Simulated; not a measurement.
System: KTaO$_{3}$.

Input file:

```
crystal:
  lattice:
    - [3.9883, 0.0, 0.0]
    - [0.0, 3.9883, 0.0]
    - [0.0, 0.0, 3.9883]
  atoms:
    - { symbol: Ta, position: [0.0, 0.0, 0.0] }
    - { symbol: K, position: [0.5, 0.5, 0.5] }
    - { symbol: O, position: [0.0, 0.0, 0.5] }
    - { symbol: O, position: [0.0, 0.5, 0.0] }
    - { symbol: O, position: [0.5, 0.0, 0.0] }
hamiltonian:
  xc: { exchange: b88, correlation: pbe }
  pseudopotentials: { kind: paw }
kpoints:
  mp_grid: { grid: [7, 7, 7] }
scf:
  occupations: { method: fermi_dirac, width: 0.05 }
output:
  forces: true
  stress: true
  write_density: true
  write_potential: true
  elf: true
  volumetric_format: npy
relax:
  f_tol: 0.01
  max_steps: 40
  cell: { stress_tol: 0.05 }
```

Launched as:

```sh
dft run input.yaml --threads 2 --pin off --max-ram 5120MiB --backend cpu --events-out ev --progress --plain --runs-dir out
```

Below, planes, directions and counts refer to the conventional cell (a = 4.02 Å, b = 4.02 Å, c = 4.02 Å, α = 90.00°, β = 90.00°, γ = 90.00°).

The fields are those of the relaxed geometry.

Space group Pm-3m.

Computed with Kohn-Sham DFT of a periodic cell, BPBE, built-in PAW.

### What will maps of the valence pseudo-density and electron localisation function show?

Ta–O (2.01 Å): ρ at the midpoint is about 0.83 e/Å³; the ELF peaks at about 0.80 in the valence shell of O, 0.6 Å from its nucleus, and drops to about 0.20 between the two atoms; no shared electron pair shows on this line.
K–O (2.84 Å): the density is about 0.09 e/Å³ at the midpoint; the ELF is about 0.05 at the midpoint; a closed-shell, largely ionic contact.

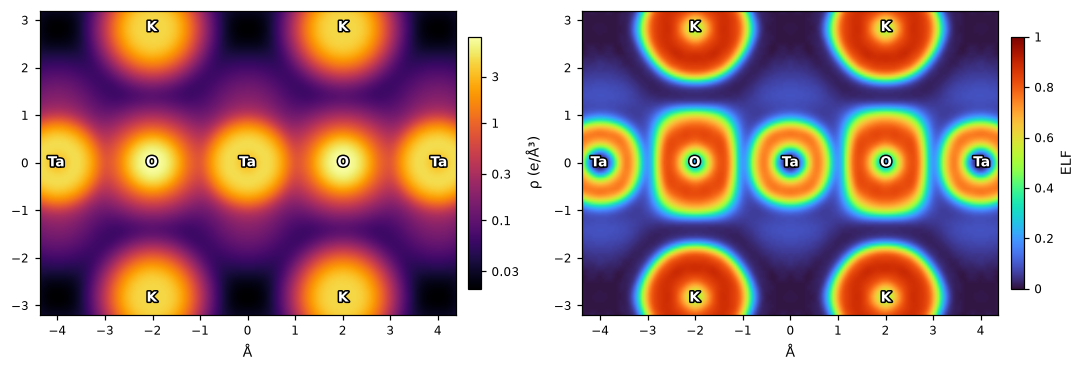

Computed valence pseudo-density and electron localisation function on the (101̄) plane of the conventional cell, in this order. 

The density is the valence pseudo-density of a PAW calculation; it isn't the true density close to the nuclei.

The BPBE cell relaxation behind this (5 atoms in its input) took 6.8 s of wall time on 2 threads of Arm Neoverse V1, with a peak memory of 0.35 GiB. The host was shared, and the program was a development build.
